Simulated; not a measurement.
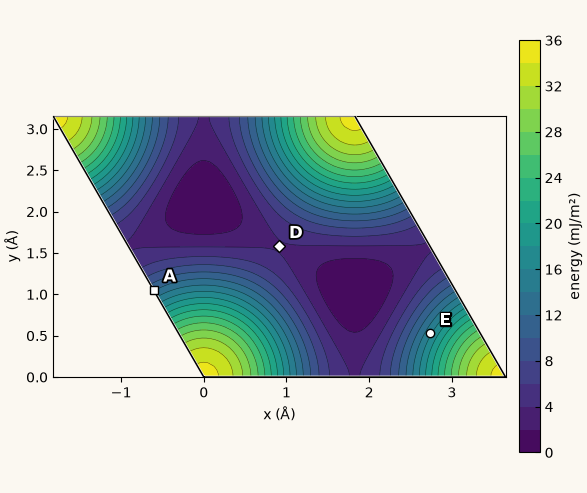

A bilayer of two ZrS₂ sheets (1T type), the upper one turned by 180 degrees about the normal (6 atoms in the cell). The upper layer of a bilayer is slid over the lower one; relaxed at each slide: nothing; the origin of the map has S4 above S3; the distance between the facing planes is held at 3.44 Å. Places are given modulo a cell vector. The map is drawn in real space over the plane of the slide. The grid has 6 × 6 points; 7 points were computed and 29 follow by symmetry. Energies: mJ/m², counted from the lowest grid point. At a held distance the lowest stacking need not be the one that binds best once the distance relaxes. Method: DFT PBE+D3(BJ), scalar-relativistic, plane waves, PAW. Settings: cutoff 420 eV, k-mesh 9×9×1, gaussian smearing 0.05 eV, no spin polarisation.

Drawn: filled contours, the outline of one cell of the plane, lettered points. Between grid points the surface is interpolated.

Is A the lowest point of the computed grid?

No. A lies 11.7 mJ/m² above the lowest grid point, which is at (2/6, 4/6) of the cell vectors.

What kind of point is each of A, D, E: minimum, saddle, maximum or slope?

A: on a slope; D: saddle point; E: on a slope. (In these two coordinates alone; a stationary point may lie a little off the grid point.)

PAW datasets: the set soft_1.

Timing: the run behind this (6 atoms in its input) needed 85 s on one thread of Intel Xeon 6975P-C (Granite Rapids). Command: `dft run input.yaml --threads 1 --pin off --max-ram 3072MiB --backend cpu --events-out ev --progress --plain --runs-dir out`. The host was shared, so the time is rough. The program was a development build.
